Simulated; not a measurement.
Structure data:

```cif
data_structure
_symmetry_space_group_name_H-M 'P 1'
_symmetry_Int_Tables_number 1
_cell_length_a 5.3088
_cell_length_b 9.1950
_cell_length_c 7.2844
_cell_angle_alpha 90.000
_cell_angle_beta 90.000
_cell_angle_gamma 90.000
_cell_volume 355.58
loop_
_atom_site_label
_atom_site_type_symbol
_atom_site_fract_x
_atom_site_fract_y
_atom_site_fract_z
_atom_site_occupancy
Mg1 Mg 0.44589 0.50000 0.19751 1
Mg2 Mg 0.01228 0.30966 0.16749 1
Mg3 Mg 0.51228 0.19034 0.16749 1
Mg4 Mg 0.21177 0.50000 0.81741 1
Mg5 Mg 0.65948 0.31685 0.80745 1
Mg6 Mg 0.15948 0.18315 0.80745 1
H1 H 0.43568 0.00000 0.34612 1
H2 H 0.67118 0.31868 0.43717 1
H3 H 0.17118 0.18132 0.43717 1
H4 H 0.05314 0.00000 0.56184 1
H5 H 0.50723 0.87729 0.56448 1
H6 H 0.50723 0.12271 0.56448 1
O1 O 0.17330 0.84558 0.30754 1
O2 O 0.17330 0.15442 0.30754 1
O3 O 0.03396 0.00000 0.69472 1
O4 O 0.49794 0.84712 0.69242 1
O5 O 0.49794 0.15288 0.69242 1
O6 O 0.59860 0.00000 0.28149 1
O7 O 0.33906 0.33284 0.99614 1
O8 O 0.83906 0.16716 0.99614 1
Mg7 Mg 0.94589 0.00000 0.19751 1
Mg8 Mg 0.51228 0.80966 0.16749 1
Mg9 Mg 0.01228 0.69034 0.16749 1
Mg10 Mg 0.71177 0.00000 0.81741 1
Mg11 Mg 0.15948 0.81685 0.80745 1
Mg12 Mg 0.65948 0.68315 0.80745 1
H7 H 0.93568 0.50000 0.34612 1
H8 H 0.17118 0.81868 0.43717 1
H9 H 0.67118 0.68132 0.43717 1
H10 H 0.55314 0.50000 0.56184 1
H11 H 0.00723 0.37729 0.56448 1
H12 H 0.00723 0.62271 0.56448 1
O9 O 0.67330 0.34558 0.30754 1
O10 O 0.67330 0.65442 0.30754 1
O11 O 0.53396 0.50000 0.69472 1
O12 O 0.99794 0.34712 0.69242 1
O13 O 0.99794 0.65288 0.69242 1
O14 O 0.09860 0.50000 0.28149 1
O15 O 0.83906 0.83284 0.99614 1
O16 O 0.33906 0.66716 0.99614 1
```

Question: Work out the structure from the coordinates.

Answer: Composition: Mg₃H₃O₄. It is base-centred monoclinic, space group Cm (No. 8). In the cell are 12 Mg, 12 H, 16 O, which makes 4 formula units. Each Mg has five O at 1.93 to 2.20 Å. Each H is bonded to one O at 0.97 to 0.98 Å. By contacts within bonding range, the coordination numbers are O 4 to 6 (mean 4.5). The contacts within bonding distance build Mg3H3O4 layers parallel to (001).

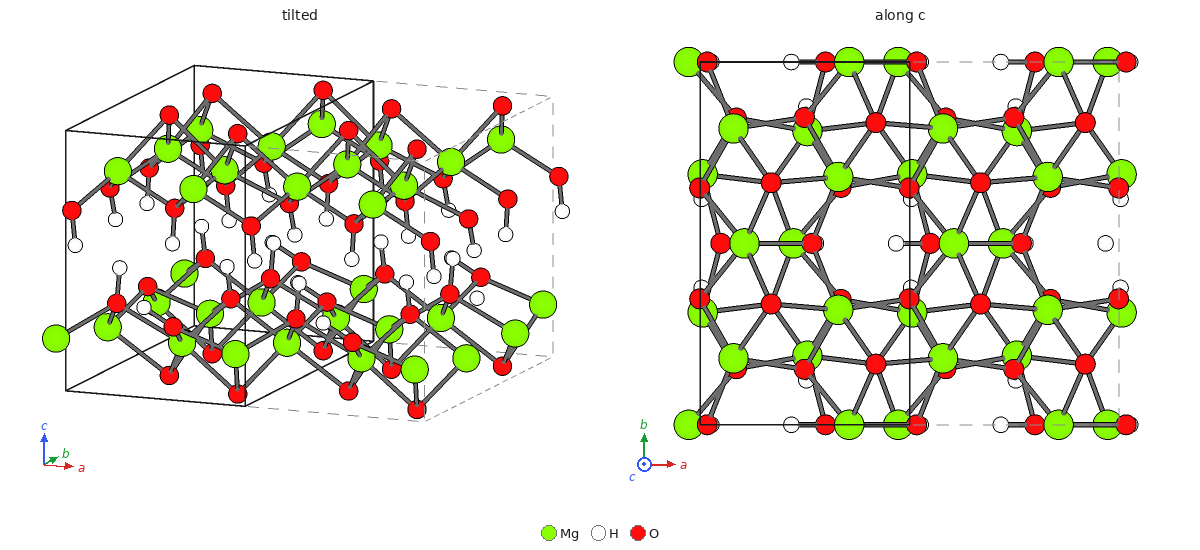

Ball-and-stick model, viewed slightly off an axis and along the c axis. Shown are 2×1×1 repeats of the conventional unit cell, one of them outlined in solid lines.

The initial geometry was an entry, possibly a prediction, of the Crystallography Open Database. Later steps of the study changed the cell or its atoms. The atoms were relaxed in a fixed cell with DFT PBEsol, scalar-relativistic, plane waves, PAW.

At this level of theory the cell isn't at rest (compressed, at 12 GPa), so its distances can differ from those at equilibrium, the more so the softer the solid.

Cost: the PBEsol relaxation behind this (20 atoms in its input) needed 5.5 min on 4 threads of Arm Neoverse V1, with a peak memory of 0.85 GiB. Command: `dft run input.yaml --threads 4 --pin off --max-ram 9216MiB --backend cpu --events-out ev --progress --plain --runs-dir out`. The host was shared, so the time is rough. The program was a development build.
